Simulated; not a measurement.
Geometry relaxation of Al$_{4}$Ni$_{4}$H (part 1 of 3)

The run: geometry relaxation of Al$_{4}$Ni$_{4}$H (slab, 9 atoms in the cell). Method and program: DFT r2SCAN, scalar-relativistic, plane waves, PAW, no spin polarisation.

The structure derives from an entry of the Crystallography Open Database. The input holds or restrains some coordinates.

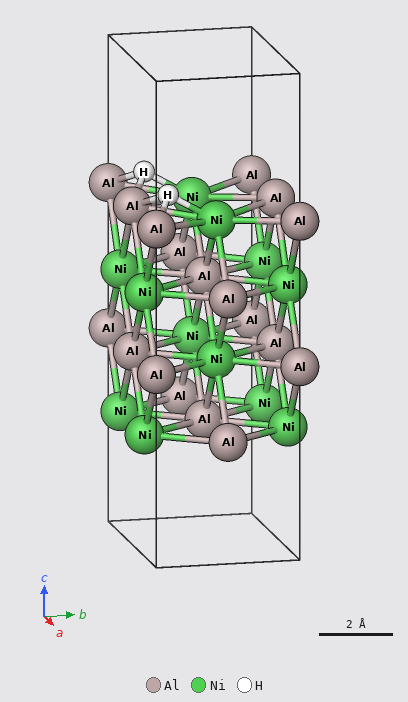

The starting structure (ball-and-stick view of the 2 × 1 repeat of the cell, with the vacuum cut short, seen slightly off an axis). An atom can appear more than once, as a periodic image.

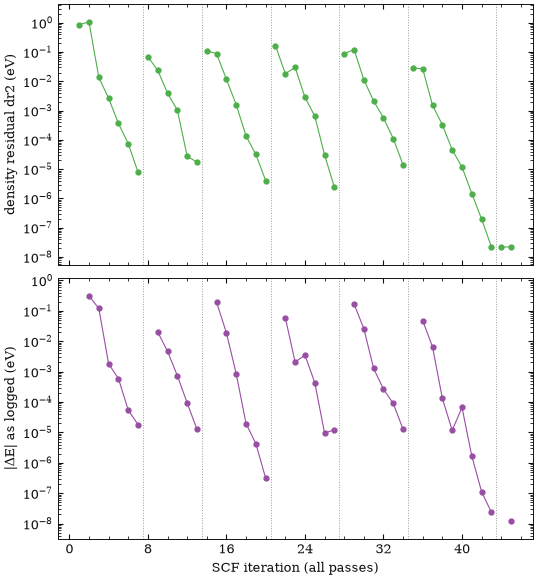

Convergence of the self-consistent field: density residual dr2 and size of the energy change against the SCF iteration. Dotted lines part the SCF passes that the log prints in full.

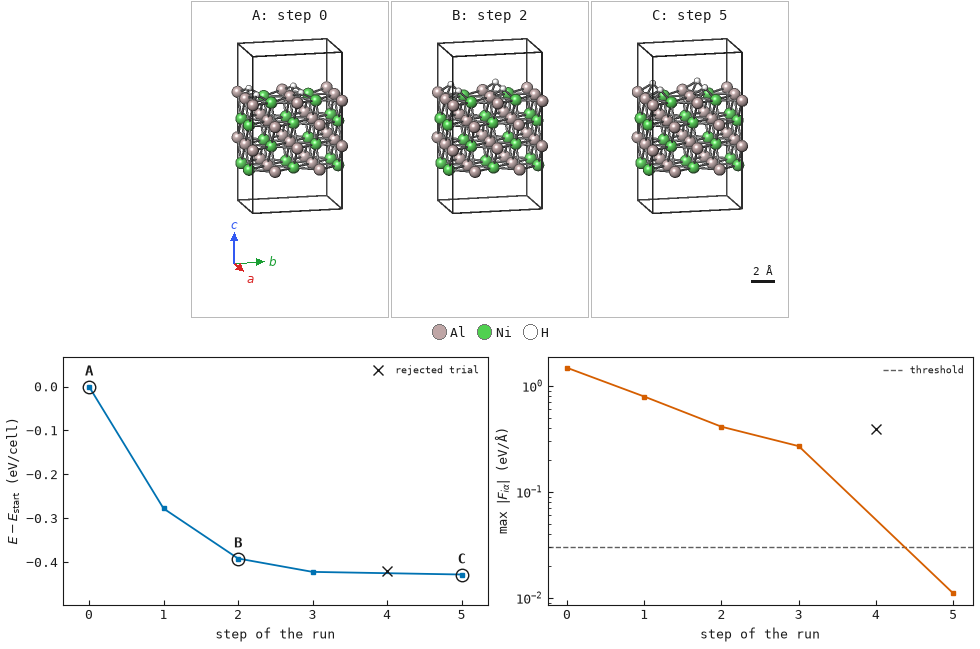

Frames of the restrained relaxation (ball-and-stick view of the 2 × 2 repeat of the cell, with the vacuum cut short, seen slightly off an axis) above the curves, on which the letters mark them (the first geometry is step 0 here and step 1 in the log).

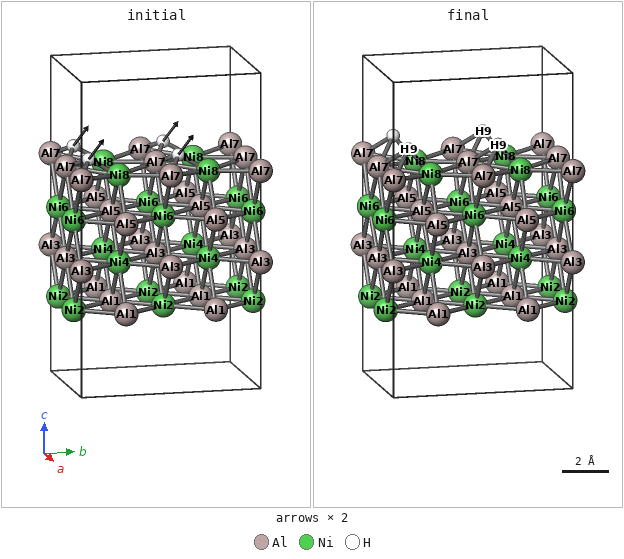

Before (left) and after (right) the restrained relaxation, at one scale (ball-and-stick view of the 2 × 2 repeat of the cell, with the vacuum cut short, seen slightly off an axis). The black arrows give the displacements, magnified 2 times. After 5 geometry steps the energy has fallen by 0.428 eV per cell of the calculation. The largest force component left free by the constraints goes from 1.5 to 0.011 eV/Å. The line search rejected the trial step at point 4 (counted from 0) and went back. The largest move is that of H9, 0.56 Å. By element the largest moves are H 0.56 Å, Ni 0.07 Å, Al 0.05 Å. The cell doesn't change. Among the contacts that change: Al7–H9 1.693 → 2.039 Å, Ni6–Al7 2.553 → 2.515 Å, Al5–Ni8 2.381 → 2.419 Å, Al3–Ni6 2.451 → 2.482 Å. Among the angles that change: Al7–H9–Al7 115.5° → 89.2°, Al7–H9–Ni8 99.7° → 85.7°. (Atoms are counted from 1 in the order of the input.)

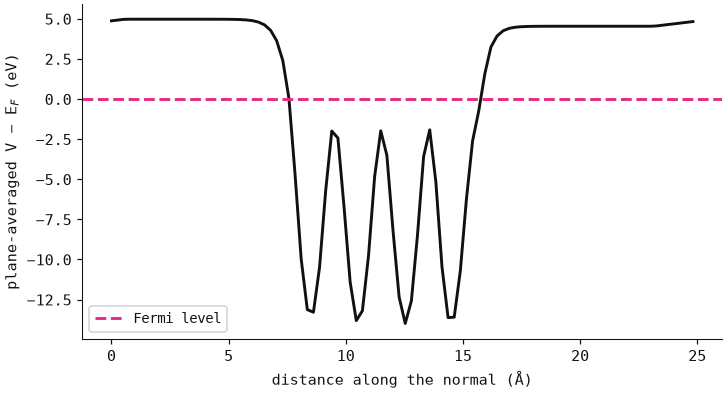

Plane average of the electrostatic potential energy of an electron across the cell, from the Fermi level. The vacuum level lies 4.54 eV above the Fermi level on the upper side and 4.98 eV on the lower.

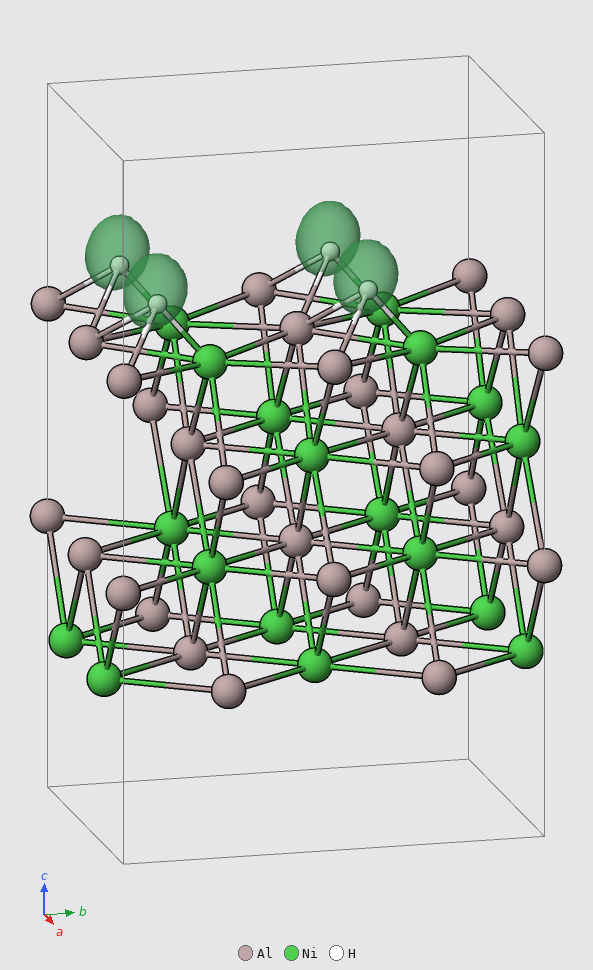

Isosurface of the ELF at 0.9 (green), seen slightly off an axis. Only the valence region is drawn (cores and ρ < 0.01 e/Å³ removed). Sticks mark near contacts. The ELF exceeds this value in one region around a hydrogen nucleus, counted in one cell of 9 atoms. Profiles from the grid: Ni–H (1.56 Å): the ELF climbs to about 1 towards the hydrogen, as it does in any bond to H. The plotted fields are those of the smooth pseudo-waves, so they aren't physical inside the PAW spheres.

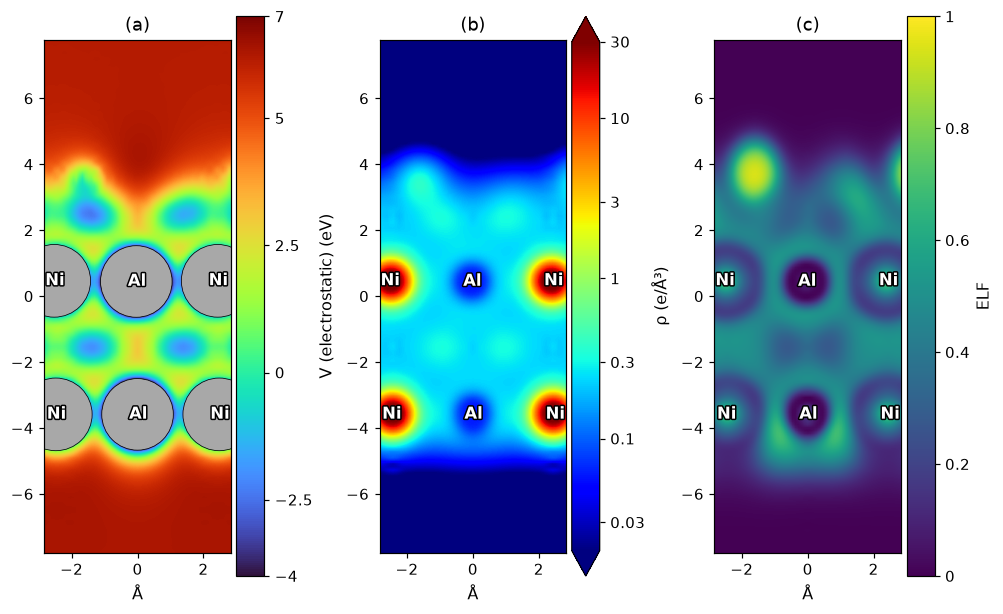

(a) electrostatic potential (local pseudopotential plus Hartree) felt by an electron; (b) valence pseudo-density; (c) electron localisation function on the (11̄0) plane of the calculation cell, a cut from vacuum to vacuum. Grey discs, where drawn, cover atomic cores. The section cuts through Al and Ni sites. Al–Ni (2.48 Å): the density is about 0.31 e/Å³ at the midpoint; the ELF is about 0.45 at the midpoint (no localised pair between them). Al–Ni (2.49 Å): ρ is about 0.3 e/Å³ halfway; the ELF is about 0.40 at the midpoint; no localised pair between them. The density dies away to nearly zero in the vacuum. The strong features right at Ni lie inside the PAW spheres (semicore, d or f shells) and say nothing about bonding.

The input that produced these results follows, with the program's output.

### Input
```yaml
crystal:
  lattice:
    - [2.8631569649, 0.0, 0.0]
    - [0.0, 4.0491154109, 0.0]
    - [0.0, 0.0, 25.0736731164]
  atoms:
    - { symbol: Al, position: [0.0, 0.5, 0.3390009896] }
    - { symbol: Ni, position: [0.5, 0.0, 0.3390009896] }
    - { symbol: Al, position: [0.0, 0.0, 0.4197453503] }
    - { symbol: Ni, position: [0.5, 0.5, 0.4197453503] }
    - { symbol: Al, position: [0.0, 0.5, 0.5003139399] }
    - { symbol: Ni, position: [0.5, 0.0, 0.4990971732] }
    - { symbol: Al, position: [0.0, 0.0, 0.5834174168] }
    - { symbol: Ni, position: [0.5, 0.5, 0.5762103721] }
    - { symbol: H, position: [0.5, 0.1666666667, 0.6073468984] }
basis:
  ecutwfc: 500
kpoints:
  mp_grid: { grid: [10, 7, 1] }
hamiltonian:
  xc: r2scan
scf:
  occupations: { method: gaussian, width: 0.1 }
output:
  forces: true
  eigenvalues: true
  write_density: true
  write_potential: true
  elf: true
  volumetric_format: npy
relax:
  adjacent_minimum: "off"
  f_tol: 0.03
  max_steps: 70
  constraints: [{ sites: [0, 1, 2, 3] }]
efield:
  axis: 3
  dipole_correction: true
```

Launched with:
```bash
dft run input.yaml --threads 2 --pin off --max-ram 5120MiB --backend cpu --events-out ev --progress --plain --runs-dir out
```

### Output
```
Engine: dft, aarch64-unknown-linux-gnu
Pseudopotentials: kind: paw
Pseudopotential: Al, paw, valence charge 3, recommended cutoff 500 eV (meta_gga), Al.paw
Pseudopotential: Ni, paw, valence charge 18, recommended cutoff 500 eV (meta_gga), Ni.paw
Pseudopotential: H, paw, valence charge 1, recommended cutoff 500 eV (meta_gga), H.paw
Functional definition: r2SCAN
  parameter k0 = 0.174
  parameter k1 = 0.065
  parameter a1 = 4.9479
  exchange = r2scan_x(k0 = k0, k1 = k1, a1 = a1)
  correlation = r2scan_c
Crystal: 9 atoms, lattice volume = 290.685 Å³
Basis set: ecut = 500 eV, 7391 PW (Γ), exchange–correlation on 96×120×768 points (64 copies of the dense FFT grid, shifted against one another)
Bands: 52, of which v1, the nominal top of the filled ones, is band 43 counted from 1 (42 counted from 0)
Symmetry: 2 space group operations
Space group: Pm (ITA 6), of the structure as read, at distance tolerance 6.6e-5 Å
k-points: 24 of 70 (time reversal used)
Non-local potential: Al, projectors of the file, l = 0: 2, l = 1: 2, l = 2: 1
Non-local potential: Ni, projectors of the file, l = 0: 3, l = 1: 2, l = 2: 3, l = 3: 1
Non-local potential: H, projectors of the file, l = 0: 2, l = 1: 1
PAW form: soft (Blöchl's): semilocal exchange-correlation on the pseudo side does not see the compensation charge
PAW frozen core: Al, regenerated for the run's functional (the file was generated under x = pbe(κ = 0.804, μ = 0.2195149727645171), c = pbe(β = 0.06672455060314922))
PAW frozen core: Ni, regenerated for the run's functional (the file was generated under x = pbe(κ = 0.804, μ = 0.2195149727645171), c = pbe(β = 0.06672455060314922))
PAW one-centre angular grid: Al, 302 points (default); XC on 160 Gauss nodes
PAW one-centre angular grid: Ni, 590 points (default); XC on 160 Gauss nodes
PAW one-centre angular grid: H, 302 points (default); XC on 160 Gauss nodes
Initial density: superposition of atomic densities (neutral atoms: chi_scale 0, normalization atom), corrected by the library's trained network
Initial wavefunctions: pseudopotential atomic-orbital guess
Functional: x = r2scan, c = r2scan; τ floored in thin density (d = 2e-4 eV/Å³)
SCF iter   1: F=—  HF=-25561.105524 eV  |F-HF|=—  |Δ(HF+E_count)|=         —  Δρ=1.75e-2  dr2=8.61e-1  dr2_τ=2.38e-1  ethr=1.77e-3  p=0.037 e·Å  D=2.31e-2 V/Å  ΔV_dip=-0.58 eV  dr2_dipole=7.17e-2  V_vac-E_F(+/−)=4.54/5.12 eV  ⟨swp⟩=11.0  Hψ=6497  notcnv=0  defer=13
efield: sawtooth ramp at fractional position 0.9232 (placed from the atoms, in the widest stretch of the axis that holds none; the zero of the levels goes with the place), width 0.1000; the density the first Hamiltonian is built on has a dipole p = 0.037 e·Å; the dipole correction subtracts the counter field D = 2.31e-2 V/Å, which shifts the + side's vacuum level by -0.58 eV against the − side's; the planar-averaged density in the ramp window peaks in size at 2.1e-5 e/Å³
preconditioner: auto → LDOS  [metal: Δε(μ)=0.021 eV  Ē_g=6.765 eV  σ=0.100 eV  W_gap=0.12  n_scr=48 (ndim 8)  ℏωp=15.9 eV  f_vac=0.605  D(μ)=3.20/eV (n_scr^D=10)  β→1.0]
SCF iter   2: F=—  HF=-25561.417191 eV  |F-HF|=—  |Δ(HF+E_count)|=   3.12e-1  Δρ=2.37e-2  dr2=1.07e0  dr2_τ=7.91e-3  ethr=1.01e-3  p=0.050 e·Å  D=3.12e-2 V/Å  ΔV_dip=-0.78 eV  dr2_dipole=1.78e-2  V_vac-E_F(+/−)=4.18/4.96 eV  ⟨swp⟩=3.0  Hψ=2329  notcnv=0  defer=74
SCF iter   3: F=—  HF=-25561.297593 eV  |F-HF|=—  |Δ(HF+E_count)|=   1.20e-1  Δρ=1.49e-3  dr2=1.36e-2  dr2_τ=9.00e-4  ethr=1.01e-3  p=0.046 e·Å  D=2.89e-2 V/Å  ΔV_dip=-0.72 eV  dr2_dipole=9.75e-5  V_vac-E_F(+/−)=4.30/5.02 eV  ⟨swp⟩=2.2  Hψ=1826  notcnv=0  defer=74
SCF iter   4: F=—  HF=-25561.299404 eV  |F-HF|=—  |Δ(HF+E_count)|=   1.81e-3  Δρ=1.03e-3  dr2=2.65e-3  dr2_τ=2.44e-5  ethr=1.60e-5  p=0.046 e·Å  D=2.86e-2 V/Å  ΔV_dip=-0.72 eV  dr2_dipole=1.09e-6  V_vac-E_F(+/−)=4.28/5.00 eV  ⟨swp⟩=2.0  Hψ=2140  notcnv=0  defer=73
SCF iter   5: F=—  HF=-25561.299994 eV  |F-HF|=—  |Δ(HF+E_count)|=   5.90e-4  Δρ=4.16e-4  dr2=3.66e-4  dr2_τ=3.65e-6  ethr=3.12e-6  p=0.046 e·Å  D=2.83e-2 V/Å  ΔV_dip=-0.71 eV  dr2_dipole=5.04e-6  V_vac-E_F(+/−)=4.28/4.99 eV  ⟨swp⟩=2.1  Hψ=1879  notcnv=0  defer=73
SCF iter   6: F=—  HF=-25561.300048 eV  |F-HF|=—  |Δ(HF+E_count)|=   5.41e-5  Δρ=1.88e-4  dr2=7.43e-5  dr2_τ=7.50e-7  ethr=4.30e-7  p=0.045 e·Å  D=2.83e-2 V/Å  ΔV_dip=-0.71 eV  dr2_dipole=1.52e-7  V_vac-E_F(+/−)=4.29/4.99 eV  ⟨swp⟩=2.8  Hψ=2516  notcnv=0  defer=73
SCF iter   7: F=-25561.300064 eV  HF=-25561.300066 eV  |F-HF|=1.89e-6  |Δ(HF+E_count)|=   1.80e-5  Δρ=4.79e-5  dr2=7.80e-6  dr2_τ=7.66e-8  ethr=2.65e-8  p=0.045 e·Å  D=2.82e-2 V/Å  ΔV_dip=-0.71 eV  dr2_dipole=8.32e-7  V_vac-E_F(+/−)=4.29/4.99 eV  ⟨swp⟩=25.3  Hψ=15426  notcnv=0
SCF 1 converged in 7 iterations: F = -25561.300064 eV  dr2 = 7.80e-6
  greatest PAW one-centre occupation: 1.001 electrons in one spin orbital (limit 2), on the Ni atom at site 1 (counted from 0), in its partial waves of l = 1
relax step   1: F+E_penalty+E_count = -25561.30006394 eV  Δ(F+E_penalty+E_count) = +0.000e0 eV  max|allowed force component| = 1.484e0 eV/Å  Δτ_max = 0.0000 Å  (7 SCF iters, dr2 threshold 2.25e-5 eV, accepted)
Initial density: handed on by an earlier stage of this run
Initial wavefunctions: those handed on with the density
iter 1 solved again at ethr=8.50e-5 eV; its pass at ethr=3.10e-3 eV (dr2=7.23e-2 eV) is discarded
```

Run time: a run of the r2SCAN relaxation behind this (9 atoms in its input) took 6.3 min of wall time on 2 threads of Arm Neoverse V1, with a peak memory of 1.2 GiB. The host was shared, and the program was a development build.
